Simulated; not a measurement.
**Run report: Al₂₃ReN₂₄, geometry relaxation (part 3 of 3)**

Al₂₃ReN₂₄ (defect cell, 48 atoms in the cell); DFT PBE, scalar-relativistic, plane waves, PAW, spin-polarised; cutoff 420 eV, 2×2×2 k-mesh, Gaussian smearing of 0.05 eV, collinear spins. The structure derives from a Materials Project entry.

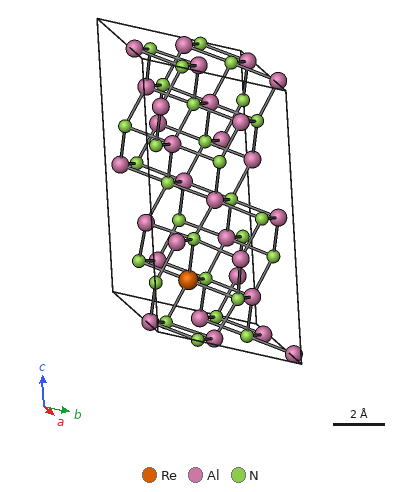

The geometry at step 4 of the log (ball-and-stick view of the cell of the calculation, seen slightly off an axis).

Output, continued
```
--- Relaxed structure (4 steps of the walk, 4 accepted, 0 SCFs on fresh bases) ---
  F+E_penalty+E_count = -32500.42132311 eV   max|allowed force component| = 3.079e-2 eV/Å
  atoms:
    - { symbol: Re, position: [0.5416442415623892, 0.37446954437613633, 0.16658624013157872] }
    - { symbol: Al, position: [0.04172719591841628, 0.8743463238646476, 0.16663577803834295] }
    - { symbol: Al, position: [0.8785625091972744, 0.20538912052077082, 0.33470511137323017] }
    - { symbol: Al, position: [0.3744014440408127, 0.7117509894857282, 0.3366585455052225] }
    - { symbol: Al, position: [0.2083838974028393, 0.04172513457461549, 0.5006475413181873] }
    - { symbol: Al, position: [0.7090959832077162, 0.5443615277079769, 0.5040510703428044] }
    - { symbol: Al, position: [0.5412777237832254, 0.8749426510393503, 0.6668525432931478] }
    - { symbol: Al, position: [0.041089072686930184, 0.37475581916158873, 0.6664663089686031] }
    - { symbol: Al, position: [0.8743766531248656, 0.7077031157759255, 0.8326719570540914] }
    - { symbol: Al, position: [0.3717136551241108, 0.20697972278263835, 0.8292276129781436] }
    - { symbol: Al, position: [0.20425311054132667, 0.5415877892772175, -0.003377485740996153] }
    - { symbol: Al, position: [0.7106200301466565, 0.03737296464609019, -0.0014475648062695912] }
    - { symbol: Al, position: [0.12363608196730826, 0.2913618933650827, 0.16663339903470603] }
    - { symbol: Al, position: [0.6245978339863116, 0.7923473986548215, 0.16662334179995916] }
    - { symbol: Al, position: [0.4581279321116548, 0.12448520098038716, 0.3343658620679291] }
    - { symbol: Al, position: [0.9593031728180393, 0.6256786271200659, 0.3343452941109189] }
    - { symbol: Al, position: [0.7918149735006167, 0.9581640630359723, 0.5006058407767171] }
    - { symbol: Al, position: [0.29179474623018087, 0.45821103850105716, 0.5005704057965148] }
    - { symbol: Al, position: [0.12495877065484473, 0.7911192216130601, 0.6666716407845718] }
    - { symbol: Al, position: [0.6249374180642198, 0.2911758206665187, 0.6666577324157601] }
    - { symbol: Al, position: [0.4578080440313422, 0.6241931907789566, 0.8327097618625519] }
    - { symbol: Al, position: [0.9579172543710945, 0.12417695898563605, 0.8327180486516371] }
    - { symbol: Al, position: [0.7917055493445924, 0.4579897938393235, -0.001087685932737753] }
    - { symbol: Al, position: [0.29047986711023, 0.9567324287657942, -0.0010631901119366183] }
    - { symbol: N, position: [0.2797346607631858, 0.11229624272805477, 0.16666147584698782] }
    - { symbol: N, position: [0.8038614608105877, 0.6364756492732047, 0.16663550202477195] }
    - { symbol: N, position: [0.625885093636658, 0.9579197032794118, 0.33432165242077116] }
    - { symbol: N, position: [0.12575973336967344, 0.45788642538909496, 0.33431675808194217] }
    - { symbol: N, position: [0.9573834575728359, 0.7917212606086432, 0.5009993640879378] }
    - { symbol: N, position: [0.458653849592056, 0.29309320116395116, 0.5009890639834506] }
    - { symbol: N, position: [0.2911505721775909, 0.6249354801513974, 0.6666171085026328] }
    - { symbol: N, position: [0.7911821957588134, 0.12497324219547867, 0.6666640248655372] }
    - { symbol: N, position: [0.623041061000785, 0.45744878546335066, 0.8322906079088452] }
    - { symbol: N, position: [0.12448764189490194, 0.9587678038937654, 0.8323384431050374] }
    - { symbol: N, position: [0.95821598791205, 0.2901952780066204, -0.001048199549745027] }
    - { symbol: N, position: [0.45828450324810033, 0.7903464858666914, -0.0010066305862992397] }
    - { symbol: N, position: [0.3656471254689803, 0.5504056445662038, 0.1666548957761172] }
    - { symbol: N, position: [0.873132996347104, 0.042963759549879244, 0.16665456443830043] }
    - { symbol: N, position: [0.7169223772457662, 0.3749234035549703, 0.34254489469833277] }
    - { symbol: N, position: [0.20932722332973863, 0.8760757709728122, 0.33597005309773875] }
    - { symbol: N, position: [0.042784495246361715, 0.20779966510461864, 0.5012318114185883] }
    - { symbol: N, position: [0.541793849884958, 0.7085916318639696, 0.5008979940011608] }
    - { symbol: N, position: [0.374788149832197, 0.040423349315649976, 0.66562250223371] }
    - { symbol: N, position: [0.8756947664974011, 0.5413585618045517, 0.6676577329602884] }
    - { symbol: N, position: [0.7082972931552864, 0.8732543133325108, 0.8320260258283699] }
    - { symbol: N, position: [0.20759023035315227, 0.37435777736774445, 0.8323848637237928] }
    - { symbol: N, position: [0.04004230841637807, 0.7067424929555111, -0.0026584802667410923] }
    - { symbol: N, position: [0.5413112990584393, 0.19922193447255113, -0.009272831414205374] }
--- Löwdin populations: 48 sites ---
  site symbol       q [e]    m [muB]
     0     Re     14.1288    -0.0001
     1     Al      1.8695    -0.0000
     2     Al      1.8860    -0.0000
     3     Al      1.8859     0.0000
     4     Al      1.8786    -0.0000
     5     Al      1.8846     0.0000
     6     Al      1.8749     0.0000
     7     Al      1.8749    -0.0000
     8     Al      1.8786    -0.0000
     9     Al      1.8846    -0.0000
    10     Al      1.8859    -0.0000
    11     Al      1.8860    -0.0000
    12     Al      1.8928     0.0014
    13     Al      1.8927    -0.0013
    14     Al      1.8915     0.0010
    15     Al      1.8915    -0.0009
    16     Al      1.8809     0.0010
    17     Al      1.8808    -0.0010
    18     Al      1.8795    -0.0000
    19     Al      1.8795     0.0000
    20     Al      1.8808     0.0010
    21     Al      1.8808    -0.0010
    22     Al      1.8915    -0.0010
    23     Al      1.8915     0.0009
    24      N      5.9853    -0.0382
    25      N      5.9854     0.0383
    26      N      6.0426    -0.0002
    27      N      6.0425     0.0002
    28      N      6.0441    -0.0007
    29      N      6.0442     0.0007
    30      N      6.0444    -0.0000
    31      N      6.0443     0.0000
    32      N      6.0442    -0.0008
    33      N      6.0442     0.0008
    34      N      6.0427     0.0002
    35      N      6.0426    -0.0002
    36      N      5.9166    -0.0000
    37      N      6.0454     0.0000
    38      N      5.9185    -0.0000
    39      N      6.0479     0.0000
    40      N      6.0473     0.0000
    41      N      6.0467     0.0000
    42      N      6.0488    -0.0000
    43      N      6.0488     0.0000
    44      N      6.0474    -0.0000
    45      N      6.0467    -0.0000
    46      N      6.0479    -0.0000
    47      N      5.9184     0.0000
  spilling = 0.009612 (of n_electrons = 204.000000)
settings of this run that can trade accuracy for cost: output.eigenvalues: false. Do not mix this run's numbers with those of runs without the same settings; the input reference describes each key
```

Trajectory as extended XYZ (Å, eV, eV/Å), 2 of the 4 frames kept, from step=1 to step=4
```
48
Lattice="-4.9682 2.8684 4.1876 4.9682 -2.8684 4.1876 4.9682 8.6051 -4.1876" Properties=species:S:1:pos:R:3:forces:R:3 step=1 energy=-32499.16516
Re    0.0000    1.9131    3.0644    0.7266   0.2960   2.0526
Al    4.9682   -0.9561    3.1407    0.1309   0.0463   0.2818
Al   -1.6561    4.7806    3.1407   -0.3832   0.0864  -0.0116
Al    3.3121    1.9122    3.1407    0.0917  -0.1263   0.1138
Al    1.6561    4.7806   -1.0469   -0.0357  -0.1029   0.0106
Al    1.6561    4.7806    3.1407    0.1660   0.1197   0.1680
Al    4.9682    4.7806    3.1407   -0.0261  -0.0160  -0.0032
Al    4.9682    4.7806   -1.0469   -0.0467  -0.0152  -0.0018
Al    3.3121    7.6490    3.1407    0.0376  -0.0166  -0.2819
Al    3.3121    7.6490   -1.0469    0.0457  -0.1505   0.2123
Al    1.6561   -0.9561    3.1407    0.0021  -0.5162  -0.2437
Al   -3.3121    1.9122    3.1407   -0.1896   0.3152   0.0954
Al    1.6157    0.9775    1.0303    1.4542  -0.9234  -0.2061
Al    1.6200    0.9569    5.2168    0.4937   0.2512   0.1732
Al    0.0137    3.8471    1.0782   -0.3231  -0.5853  -0.6223
Al   -0.0084    3.8022    5.2776    0.1487   0.5966  -0.2395
Al    3.3121    3.8245    5.2345   -0.0846  -0.1092   0.0074
Al    3.3121    3.8245    1.0469   -0.0012  -0.0660  -0.0399
Al    6.6242    3.8245    1.0469   -0.1417  -0.1676  -0.0044
Al    1.6561    6.6929    1.0469    0.0549   0.0265   0.0086
Al    4.9682    6.6929    1.0469   -0.1357   0.0078  -0.0101
Al    0.0000    9.5613    1.0469    0.1932  -0.0009   0.0124
Al   -1.6598    0.9859    5.2317    0.4252  -0.1674   0.0891
Al    3.2592   -1.9570    5.2081    1.1796   1.0181  -0.0272
N     0.0682    1.8906    1.0303   -1.9330   0.6878  -3.2521
N     0.0232    1.9540    5.2172   -0.6538  -0.7390   2.0368
N     3.3121    1.9122    5.2345   -0.2183   0.0221  -0.2247
N     3.3121    1.9122    1.0469   -0.0950  -0.0273  -0.0001
N     1.6561    4.7806    5.2345   -0.0388   0.0108  -0.1172
N     1.6561    4.7806    1.0469    0.3137   0.2339  -0.0135
N     4.9682    4.7806    1.0469    0.0726   0.0313   0.0127
N     0.0000    7.6490    1.0469    0.0058   0.0176  -0.0161
N     3.3121    7.6490    1.0469    0.0385   0.1003  -0.0698
N     8.2803    4.7806    1.0469   -0.0813  -0.3052   0.0993
N    -3.3121    1.9122    5.2345   -0.2795   0.0613  -0.1146
N     1.6561   -0.9561    5.2345   -0.1734  -0.1848   0.0559
N     1.6236    0.9151    3.1424    2.9136  -0.7278   0.0799
N    -3.3121    3.8245    3.1407    0.1497  -0.2163  -0.2422
N    -0.0039    3.8142    3.0859    0.1260   3.1755   0.3381
N     4.9682    0.9561    3.1407   -0.1100   0.1916  -0.0076
N     3.3121    3.8245   -1.0469    0.0784   0.0068   0.0248
N     3.3121    3.8245    3.1407   -0.1065  -0.0206  -0.0462
N     1.6561    6.6929   -1.0469    0.0590   0.1407  -0.0305
N     1.6561    6.6929    3.1407   -0.0149  -0.0180   0.0379
N     4.9682    6.6929    3.1407    0.0426  -0.0281   0.0172
N     4.9682    6.6929   -1.0469   -0.0548   0.0603  -0.0231
N     3.3121   -1.9122    3.1407   -0.2161  -0.0568   0.0489
N    -1.6187    0.9869    3.1816   -3.6064  -2.2167  -0.1272
48
Lattice="-4.9682 2.8684 4.1876 4.9682 -2.8684 4.1876 4.9682 8.6051 -4.1876" Properties=species:S:1:pos:R:3:forces:R:3 step=4 energy=-32500.42132
Re   -0.0029    1.9130    3.1387    0.0308  -0.0077  -0.0028
Al    4.9645   -0.9543    3.1383    0.0028   0.0047   0.0015
Al   -1.6816    4.8111    3.1375    0.0004  -0.0071   0.0053
Al    3.3486    1.9293    3.1386   -0.0056  -0.0024  -0.0029
Al    1.6593    4.7862   -1.0491   -0.0027  -0.0072  -0.0010
Al    1.6858    4.8099    3.1382    0.0004  -0.0118   0.0011
Al    4.9707    4.7813    3.1380   -0.0057  -0.0031   0.0048
Al    4.9688    4.7779   -1.0495   -0.0055  -0.0029  -0.0025
Al    3.3088    7.6433    3.1382   -0.0004   0.0012  -0.0030
Al    3.3013    7.6081   -1.0491    0.0047   0.0102   0.0029
Al    1.6592   -0.9967    3.1374   -0.0039   0.0129   0.0047
Al   -3.3520    1.9187    3.1383    0.0111   0.0069  -0.0001
Al    1.6612    0.9528    1.0400    0.0044   0.0062   0.0011
Al    1.6612    0.9526    5.2358    0.0000   0.0056   0.0031
Al    0.0036    3.8343    1.0396   -0.0100   0.0001  -0.0016
Al    0.0036    3.8340    5.2371   -0.0105   0.0006   0.0001
Al    3.3135    3.8306    5.2318   -0.0057  -0.0100  -0.0016
Al    3.3137    3.8301    1.0445   -0.0080  -0.0123   0.0015
Al    6.6217    3.8260    1.0444    0.0033  -0.0102   0.0007
Al    1.6539    6.6940    1.0446   -0.0001  -0.0039  -0.0011
Al    4.9637    6.6883    1.0439    0.0036   0.0093   0.0005
Al   -0.0051    9.5571    1.0443    0.0077   0.0006   0.0041
Al   -1.6634    0.9479    5.2377    0.0007   0.0080  -0.0067
Al    3.3048   -1.9202    5.2272    0.0040   0.0127   0.0017
N    -0.0039    1.9144    0.9437   -0.0030  -0.0035  -0.0257
N    -0.0037    1.9140    5.3337   -0.0057  -0.0011   0.0189
N     3.3106    1.9245    5.2323    0.0054   0.0030  -0.0002
N     3.3110    1.9242    1.0441    0.0003   0.0052   0.0009
N     1.6660    4.7863    5.2265    0.0042   0.0068   0.0049
N     1.6665    4.7860    1.0501    0.0011   0.0073  -0.0050
N     4.9702    4.7789    1.0447    0.0063   0.0054  -0.0002
N     0.0023    7.6477    1.0448    0.0008   0.0027   0.0000
N     3.3123    7.6369    1.0393   -0.0019  -0.0016   0.0066
N     8.2801    4.7694    1.0507   -0.0026  -0.0073  -0.0092
N    -3.3241    1.9071    5.2322   -0.0018  -0.0068   0.0006
N     1.6447   -0.9611    5.2329   -0.0060  -0.0121  -0.0038
N     1.7459    0.9041    3.1382   -0.0160   0.0046   0.0014
N    -3.2965    3.8153    3.1383   -0.0029  -0.0044   0.0033
N     0.0027    3.9286    3.1377    0.0017  -0.0071   0.0005
N     4.9817    0.9786    3.1383    0.0029   0.0084   0.0025
N     3.3100    3.8398   -1.0496    0.0014   0.0071   0.0032
N     3.3172    3.8319    3.1385    0.0099   0.0124  -0.0016
N     1.6457    6.6869   -1.0486    0.0030   0.0036  -0.0063
N     1.6560    6.7043    3.1381    0.0001   0.0035   0.0050
N     4.9532    6.6865    3.1387   -0.0018   0.0015  -0.0004
N     4.9640    6.6844   -1.0487   -0.0029  -0.0120  -0.0022
N     3.2991   -1.9352    3.1383   -0.0084  -0.0117   0.0023
N    -1.7456    0.9014    3.1399    0.0002  -0.0044  -0.0050
```

This output came from the following input.

Input
```yaml
crystal:
  lattice:
    - [-4.968174, 2.868376, 4.187563]
    - [4.968174, -2.868376, 4.187563]
    - [4.968174, 8.605129, -4.187563]
  atoms:
    - { symbol: Re, position: [0.5326335131, 0.3658951914, 0.1667453453], spin: 0.5 }
    - { symbol: Al, position: [0.041666, 0.875, 0.166667] }
    - { symbol: Al, position: [0.875, 0.208334, 0.333333] }
    - { symbol: Al, position: [0.375, 0.708334, 0.333333] }
    - { symbol: Al, position: [0.208333, 0.041667, 0.5] }
    - { symbol: Al, position: [0.708333, 0.541667, 0.5] }
    - { symbol: Al, position: [0.541666, 0.875, 0.666667] }
    - { symbol: Al, position: [0.041666, 0.375, 0.666667] }
    - { symbol: Al, position: [0.875, 0.708334, 0.833333] }
    - { symbol: Al, position: [0.375, 0.208334, 0.833333] }
    - { symbol: Al, position: [0.208333, 0.541667, 0.0] }
    - { symbol: Al, position: [0.708333, 0.041667, 0.0] }
    - { symbol: Al, position: [0.1269109982, 0.2856200779, 0.1665012281] }
    - { symbol: Al, position: [0.6247758261, 0.7859369093, 0.1649190282] }
    - { symbol: Al, position: [0.4633449457, 0.1301186171, 0.3359923636] }
    - { symbol: Al, position: [0.961969204, 0.6293122621, 0.3309709191] }
    - { symbol: Al, position: [0.791667, 0.958333, 0.5] }
    - { symbol: Al, position: [0.291667, 0.458333, 0.5] }
    - { symbol: Al, position: [0.125, 0.791666, 0.666667] }
    - { symbol: Al, position: [0.625, 0.291666, 0.666667] }
    - { symbol: Al, position: [0.458334, 0.625, 0.833333] }
    - { symbol: Al, position: [0.958334, 0.125, 0.833333] }
    - { symbol: Al, position: [0.7941196862, 0.4576204843, 0.0024029161] }
    - { symbol: Al, position: [0.2872873303, 0.9498691777, -0.0065607554] }
    - { symbol: "N", position: [0.284371612, 0.1298889668, 0.1682157376] }
    - { symbol: "N", position: [0.792075172, 0.6252824288, 0.1714714314] }
    - { symbol: "N", position: [0.625, 0.958334, 0.333333] }
    - { symbol: "N", position: [0.125, 0.458334, 0.333333] }
    - { symbol: "N", position: [0.958333, 0.791667, 0.5] }
    - { symbol: "N", position: [0.458333, 0.291667, 0.5] }
    - { symbol: "N", position: [0.291666, 0.625, 0.666667] }
    - { symbol: "N", position: [0.791666, 0.125, 0.666667] }
    - { symbol: "N", position: [0.625, 0.458334, 0.833333] }
    - { symbol: "N", position: [0.125, 0.958334, 0.833333] }
    - { symbol: "N", position: [0.958333, 0.291667, 0.0] }
    - { symbol: "N", position: [0.458333, 0.791667, 0.0] }
    - { symbol: "N", position: [0.3732587537, 0.5386078442, 0.1614602063], spin: 0.5 }
    - { symbol: "N", position: [0.875, 0.041666, 0.166667] }
    - { symbol: "N", position: [0.7010883685, 0.3680610837, 0.3322405878], spin: 0.5 }
    - { symbol: "N", position: [0.208334, 0.875, 0.333333] }
    - { symbol: "N", position: [0.041667, 0.208333, 0.5] }
    - { symbol: "N", position: [0.541667, 0.708333, 0.5] }
    - { symbol: "N", position: [0.375, 0.041666, 0.666667] }
    - { symbol: "N", position: [0.875, 0.541666, 0.666667] }
    - { symbol: "N", position: [0.708334, 0.875, 0.833333] }
    - { symbol: "N", position: [0.208334, 0.375, 0.833333] }
    - { symbol: "N", position: [0.041667, 0.708333, 0.0] }
    - { symbol: "N", position: [0.5473650837, 0.2169821591, 0.0045632988], spin: 0.5 }
magnetization:
  spin_polarized: true
basis:
  ecutwfc: 420
  fft_grid_basis: typed
kpoints:
  mp_grid: { grid: [2, 2, 2] }
hamiltonian:
  xc: pbe
  pseudopotentials: { kind: paw }
scf:
  occupations: { method: gaussian, width: 0.05 }
output:
  forces: true
  stress: false
  eigenvalues: false
  bader: false
  write_density: false
  volumetric_format: npy
  populations: true
relax:
  adjacent_minimum: "off"
  max_steps: 30
  f_tol: 0.05
```

Launched with:
```bash
dft run input.yaml --threads 4 --pin off --max-ram 10240MiB --backend cpu --events-out ev --progress --plain --runs-dir out
```

Results in brief

| quantity | value |
| --- | --- |
| outcome | converged |
| electrons treated | 204 |
| free energy | −32500.4213 eV |
| Fermi energy | 11.547 eV |
| net moment of the cell | 0.00 μB |
| integrated absolute moment | 1.21 μB |
| final volume | 477.40 Å³ |
| largest force (length of the vector) at the end | 0.032 eV/Å |
| hardware | 4 threads of Arm Neoverse V2, 24 GiB of memory available, shared host |
| wall time | 2.1 min (CPU time 8.2 min) |
| peak memory | 2.3 GiB |

Notes

The program warns: some starting moments were not kept. Spin–orbit coupling is left out, which matters for Re. The k-point mesh is coarse for a cell of this size, so the results may not be converged.
